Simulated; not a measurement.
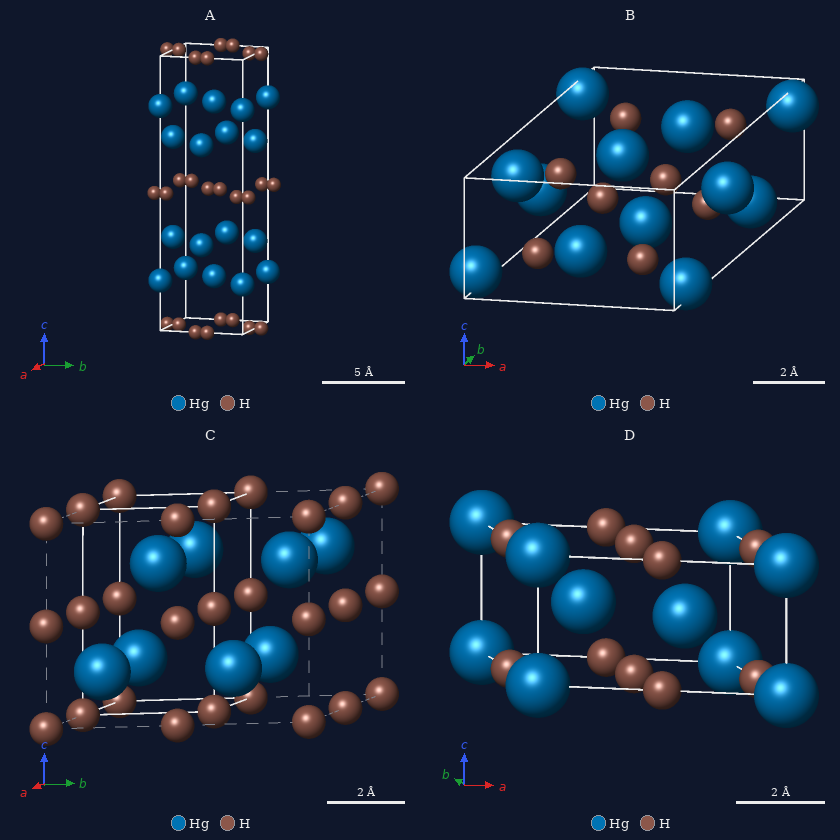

Four structures of HgH, each relaxed to rest (conventional cells in solid outline, small ones repeated, each panel with its own scale). Method: DFT PBE, scalar-relativistic, plane waves, PAW, without spin polarisation.

Question: Name the structure in each panel.

Answer: A: 16 atoms a cell on a face-centred orthorhombic lattice, Fmmm; B: 16 atoms a cell on a base-centred orthorhombic lattice, Cmce; C: anti-NiAs type, P6_3/mmc; D: 6 atoms a cell on a primitive hexagonal lattice, P6/mmm.

Question: Rank them by energy, lowest first.

Answer: A, then B (+415 meV/atom), D (+618 meV/atom) and C (+705 meV/atom), energies at zero smearing.

Question: Collect the results in a table.

Answer:
| panel | structure | E − E(lowest) (meV/atom) | volume (Å³/atom) | gap (eV) |
| --- | --- | --- | --- | --- |
| A | Fmmm | 0 | 29.8 | 1.88 |
| B | Cmce | 415 | 19.4 | metal |
| D | P6/mmm | 618 | 15.5 | metal |
| C | P6_3/mmc | 705 | 14.7 | metal |

Some of these may be structure types tried for this composition rather than known phases, and the most stable form need not be among them. Gaps are taken on the k-mesh, the band path or extra points of each run.

Run times: 4 timed runs behind this (PBE cell relaxation; inputs of 4 to 8 atoms) took 14 s to 3.6 min of wall time each, on 1 to 2 threads of various AMD EPYC, Arm Neoverse and Intel Xeon processors. The hosts were shared, and the program was a development build.
